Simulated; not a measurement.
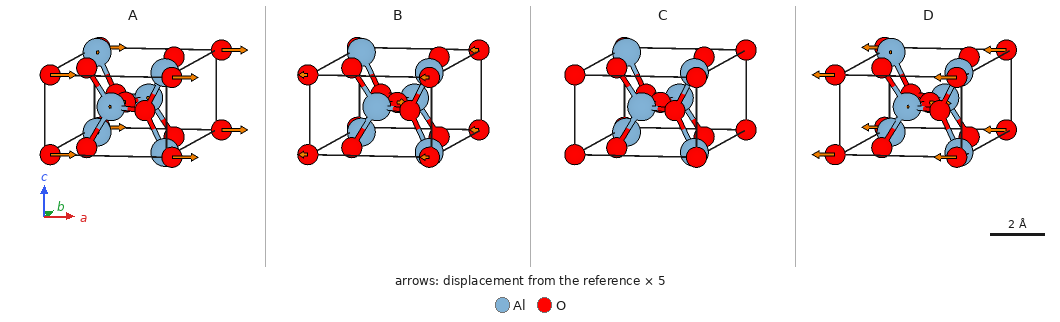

A scan of crystalline Al₂O₃ (Pnnm): a normal mode at the zone centre is frozen in with the cell fixed, the amplitude being the largest displacement of an atom. Style: ball-and-stick. Shown: the cell of the calculation, repeated 1 × 1 × 1 with one cell outlined, slightly off an axis. Orange arrows: displacements from the reference.

Theory: DFT LDA, scalar-relativistic, plane waves, PAW. Settings: plane-wave cutoff 420 eV; k-point mesh 6 × 4 × 8; occupations gaussian; smearing width 0.05 eV; no spin polarisation. Energies (free energies at the smearing named) are counted from the relaxed crystal.

Order these geometries by energy, lowest first.

Lowest first: C (the amplitude 0.00 Å, 0.0 meV/cell), B (the amplitude 0.075 Å, 14.6 meV/cell), D (the amplitude 0.175 Å, 81.5 meV/cell), A (the amplitude −0.20 Å, 107.3 meV/cell). Over the whole scan: the harmonic wavenumber of the mode is 205 cm⁻¹, a stable vibration. The lowest computed point lies at the amplitude 0.00 Å (0.0 meV/cell). The end points stand at 107.3 meV/cell (−0.20 Å) and 107.3 meV/cell (0.20 Å). The well is symmetric. The distortion takes the space group from Pnnm to Pmn2_1.

Wall times, where recorded: LDA single point (9 runs, 10 atoms), 2 to 17 s each; LDA phonon run, 2.8 min. They ran on 2 threads of AMD EPYC 9R45 (Zen 5) or Intel Xeon Platinum 8488C (Sapphire Rapids). The times give a sense of scale, and aren't a controlled comparison. The hosts were shared with other jobs. The program was a development build.
